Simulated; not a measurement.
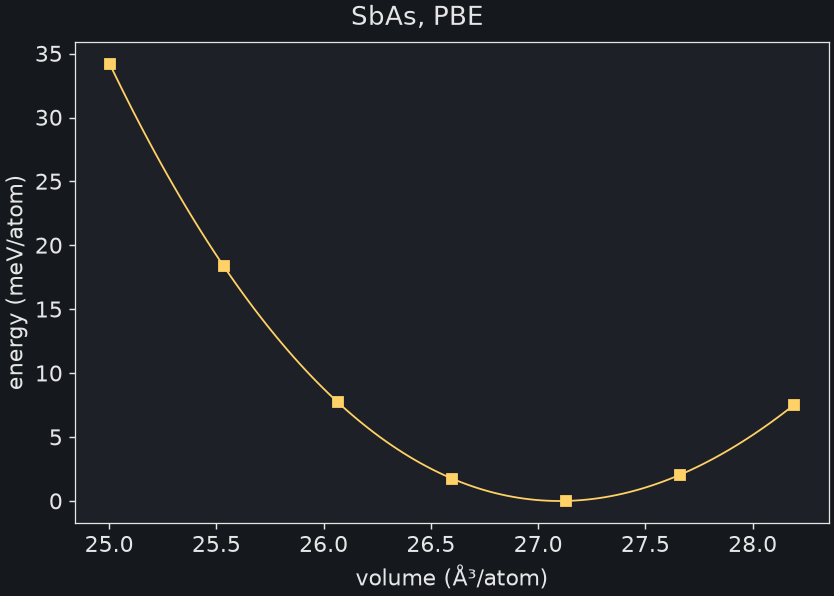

The figure shows the energy against volume for SbAs, space group R3m (No. 160).

The given structure:
```
CELL_PARAMETERS angstrom
2.03271 1.17359 3.71659
-2.03271 1.17359 3.71659
0.00000 -2.34718 3.71659
ATOMIC_POSITIONS crystal
Sb 0.77090 0.77090 0.77090
As 0.22910 0.22910 0.22910
```

Computed with an electronic-structure code: plane-wave DFT, no spin polarisation; energies at scaled volumes of the given cell, shape and fractions fixed, counted from the fit's minimum, third-order Birch-Murnaghan fit. Level: PBE.

- k mesh: 8×8×8
- occupations: Fermi–Dirac
- smearing width: 0.05 eV
- potentials: built-in PAW
- wave cutoff: 420 eV
- density cutoff: 1680 eV

This calculation gives: equilibrium volume 27.10 Å³/atom and bulk modulus 58.6 GPa.

Now the level changes from PBE to r2SCAN. The second calculation uses wave cutoff 500.0 eV and k mesh 8×8×8. Predict the effect.

The equilibrium volume falls from 27.10 to 26.53 Å³/atom (−2.1 %) and the bulk modulus rises from 58.6 to 63.5 GPa (+8.4 %).

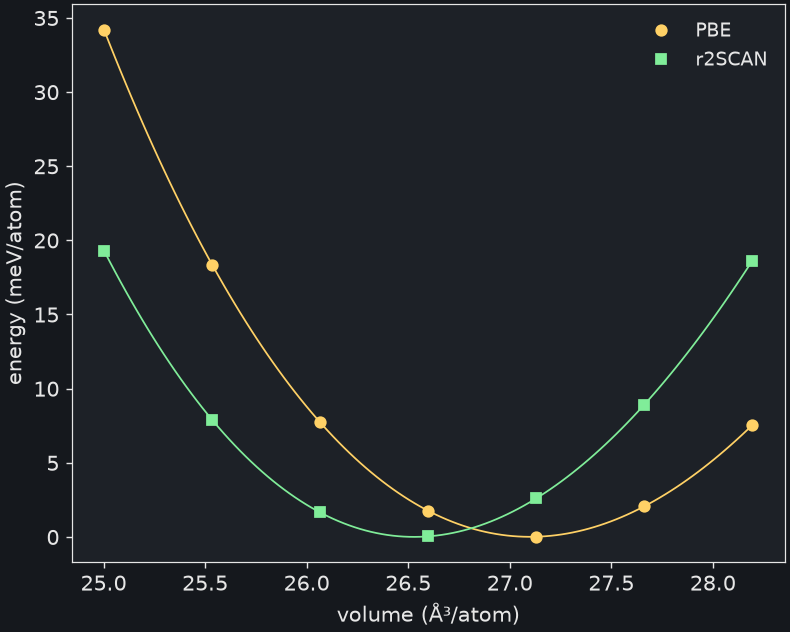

The two results together.

For both, limits of the calculation: the atomic fractions, and in a volume scan the shape, are frozen while scaling, which makes layered, chain and framework solids too stiff.

V0 and the bulk modulus come from third-order Birch–Murnaghan fits.

Wall times with 2 atoms in the input: PBE single point (7 runs), 2.1 to 3.2 s each; r2SCAN single point (7 runs), 4.5 to 6.6 s each; PBE equation of state, 18 s; r2SCAN equation of state, 39 s. They ran on 2 threads of AMD EPYC 7B13 (Zen 3). Each time covers all that its run computed. The hosts were shared, so the times are rough. The program was a development build.
